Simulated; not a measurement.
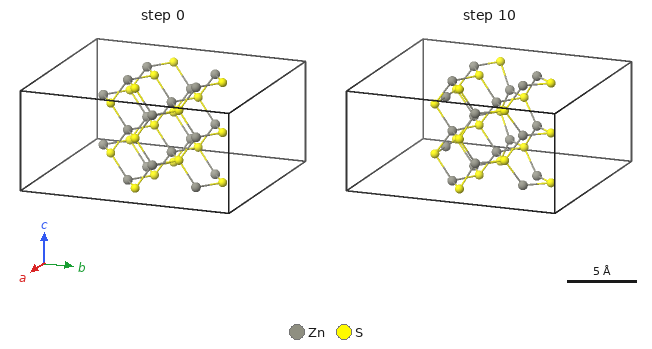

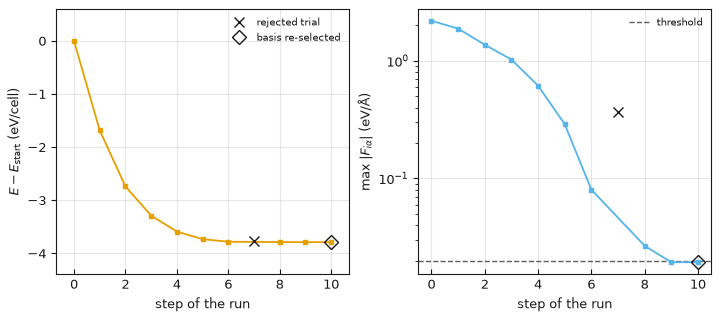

First and last geometry of a relaxation of a wire of composition ZnS, with the history of the run. Style: ball-and-stick. Shown: the 2 repeat of the cell, with the vacuum cut short (origin shifted), slightly off an axis.

Case: wire along [1 1 0], 16 atoms a period.

Method: DFT PBEsol, scalar-relativistic, plane waves, PAW.

Input
```yaml
crystal:
  lattice:
    - [16.6, 0.0, 0.0]
    - [0.0, 18.7, 0.0]
    - [0.0, 0.0, 3.7869388769]
  atoms:
    - { symbol: Zn, position: [0.5, 0.5357990663, 0.5], spin: 0.3 }
    - { symbol: Zn, position: [0.5, 0.2494065358, 0.5], spin: 0.3 }
    - { symbol: S, position: [0.5, 0.7505934642, 0.0], spin: 0.3 }
    - { symbol: S, position: [0.5, 0.4642009337, 0.0], spin: 0.3 }
    - { symbol: Zn, position: [0.614064424, 0.6789953315, 0.0], spin: 0.3 }
    - { symbol: Zn, position: [0.614064424, 0.3926028011, 0.0], spin: 0.3 }
    - { symbol: S, position: [0.385935576, 0.6073971989, 0.5], spin: 0.3 }
    - { symbol: S, position: [0.385935576, 0.3210046685, 0.5], spin: 0.3 }
    - { symbol: Zn, position: [0.385935576, 0.6789953315, 1.0], spin: 0.3 }
    - { symbol: Zn, position: [0.385935576, 0.3926028011, 1.0], spin: 0.3 }
    - { symbol: S, position: [0.614064424, 0.6073971989, 0.5], spin: 0.3 }
    - { symbol: S, position: [0.614064424, 0.3210046685, 0.5], spin: 0.3 }
    - { symbol: Zn, position: [0.271871152, 0.5357990663, 0.5], spin: 0.3 }
    - { symbol: Zn, position: [0.728128848, 0.5357990663, 0.5], spin: 0.3 }
    - { symbol: S, position: [0.271871152, 0.4642009337, 1.0], spin: 0.3 }
    - { symbol: S, position: [0.728128848, 0.4642009337, 0.0], spin: 0.3 }
basis:
  ecutwfc: 420
kpoints:
  mp_grid: { grid: [1, 1, 9] }
hamiltonian:
  xc: pbesol
scf:
  occupations: { method: gaussian, width: 0.05 }
  lower_state_search: "off"
output:
  forces: true
  stress: true
  eigenvalues: true
  populations: true
  write_density: true
  write_potential: true
  elf: true
  volumetric_format: npy
magnetization:
  spin_polarized: true
relax:
  adjacent_minimum: "off"
  f_tol: 0.02
  max_steps: 45
  cell: { fix: [a, b, alpha, beta, gamma], stress_tol: 0.03 }
```

Command:
```bash
dft run input.yaml --threads 4 --pin off --max-ram 11264MiB --backend cpu --events-out ev --progress --plain --runs-dir out
```

Read the history and describe the run.

It converged. Zn2 moves most relative to the centre of the atoms: 1.30 Å. By element the largest moves are Zn 1.30 Å, S 0.25 Å. Along the periodic axis the drawn cell goes c 7.574 → 7.553 Å (−0.3 %). Some distances before and after: Zn2–S12 2.319 → 2.130 Å, S4–Zn10 2.319 → 2.487 Å, S3–Zn5 2.319 → 2.160 Å, Zn13–S15 2.319 → 2.224 Å. Among the angles between lasting bonds that change: S8–Zn2–S12 109.5° → 179.4°, Zn5–S3–Zn9 109.5° → 79.5°, Zn2–S8–Zn10 109.5° → 90.1°. After 8 accepted moves (10 points after the start) the energy has fallen by 3.786 eV per cell of the calculation. The largest force component goes from 2.2 to 0.019 eV/Å. The line search rejected the trial step at point 7 of the run, counted from 0. The SCF was repeated once at an unchanged geometry on a basis and grid sized afresh for the cell, which shifted the energy by 0.3 meV per cell of the calculation at most. The program noted that the starting moments weren't kept. The run may lie on a higher electronic state than the lowest, so the end point isn't shown to be the ground-state structure. The run took 11 min on 4 threads of Intel(R) Xeon(R) Platinum 8259CL CPU @ 2.50GHz (Skylake/Cascade Lake) (shared host), peak memory 2.9 GiB.
